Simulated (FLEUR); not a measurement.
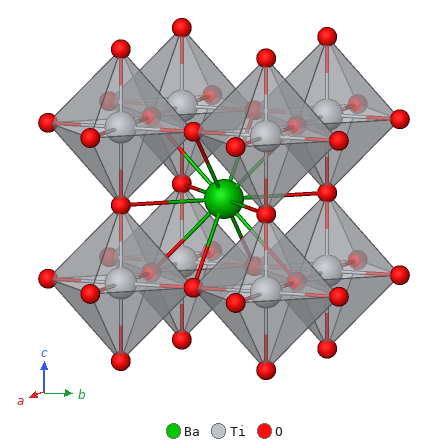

System: BaTiO₃, space group Pm-3m (No. 221). The picture shows the conventional cell.

Structure:
```cif
data_structure
_symmetry_space_group_name_H-M 'P 1'
_symmetry_Int_Tables_number 1
_cell_length_a 4.0060
_cell_length_b 4.0060
_cell_length_c 4.0060
_cell_angle_alpha 90.000
_cell_angle_beta 90.000
_cell_angle_gamma 90.000
_cell_volume 64.29
loop_
_atom_site_label
_atom_site_type_symbol
_atom_site_fract_x
_atom_site_fract_y
_atom_site_fract_z
_atom_site_occupancy
Ba1 Ba 0.50000 0.50000 0.50000 1
Ti1 Ti 0.00000 0.00000 0.00000 1
O1 O 0.00000 0.00000 0.50000 1
O2 O 0.00000 0.50000 0.00000 1
O3 O 0.50000 0.00000 0.00000 1
```

How it was computed, with FLEUR MaX-R8.1 (later development tree): all-electron LAPW DFT, no spin polarisation; energies at scaled volumes of the given cell, shape and fractions fixed, counted from the fit's minimum, third-order Birch-Murnaghan fit. Level: PBEsol.

```
         setting                          value
          k mesh                          7×7×7
     occupations                    Fermi–Dirac
  smearing width                        0.05 eV
      potentials                   all electron
program settings  basis FLAPW, kmax 5.08 1/bohr
```

What does the calculation give for the energy against volume? The volume takes the values 12.09, 12.34, 12.60, 12.86, 13.11, 13.37, 13.63 Å³/atom.

A third-order Birch–Murnaghan fit gives V0 = 12.51 Å³/atom, B0 = 182 GPa and B′ = 4.8. The energy is 8.72 meV/atom at volume 12.09 Å³/atom and 48.19 meV/atom at 13.63 Å³/atom; the lowest computed point is at volume 12.60 Å³/atom (0.36 meV/atom), in a single well.

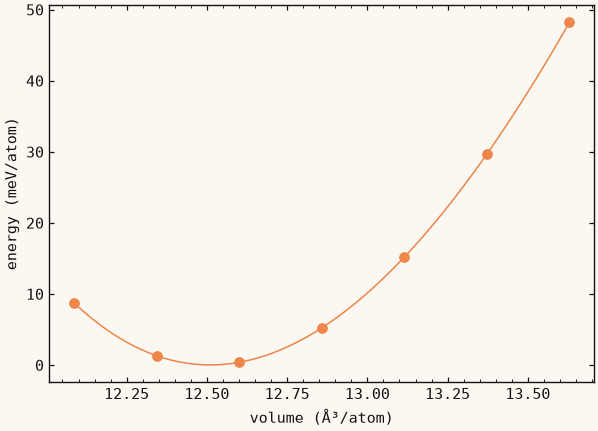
